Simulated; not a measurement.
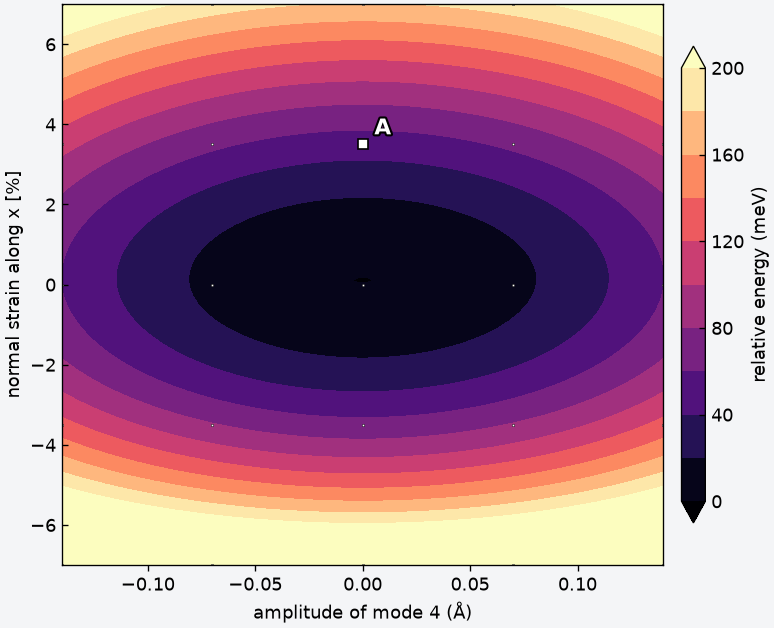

FeCo₃ (P4/mmm, No. 123; 4 atoms in the cell). 
- The energy is mapped over a normal mode and a strain (zone-centre modes of the 4-atom cell of this scan) (x along [1 0 0], y along [0 1 0], z along [0 0 1] of the conventional cell).
- First axis: amplitude of mode 4 (143 cm⁻¹), largest displacement in the unstrained cell. Second axis: normal strain along x.
- Nothing is relaxed (the pattern is fixed in fractional coordinates).
- The grid has 5 × 5 points; 15 points were computed and 10 follow by symmetry.
- Points are written as (first, second).
- All energies are given in meV per cell relative to the lowest grid point.
- The electronic state followed may not be the lowest one.
- These are results of DFT PBE, scalar-relativistic, plane waves, PAW, not measurements. Settings: cutoff 520 eV, k-mesh 16×16×6 in the order of the run's cell vectors, gaussian smearing 0.15 eV, spin-polarised.

In the figure: filled contours, dots at the grid points, one colour for all values above the top of the scale, the point A. Between grid points the surface is interpolated.

Which way does the force act at A, and how strong is it?

A, at (0.00 Å, 3.5 %), is not a stationary point. The computed force is nearly zero along the first coordinate and 27 meV for each 1 % towards smaller values of normal strain along x.

PAW datasets: the set soft_1.

Timing: a run of the calculation behind this (4 atoms in its input) took 24 min on 4 threads of Arm Neoverse V1. Command: `dft run input.yaml --threads 4 --pin off --max-ram 8192MiB --backend cpu --events-out ev --progress --plain --runs-dir out`. The host was shared with other jobs. The program was a development build.
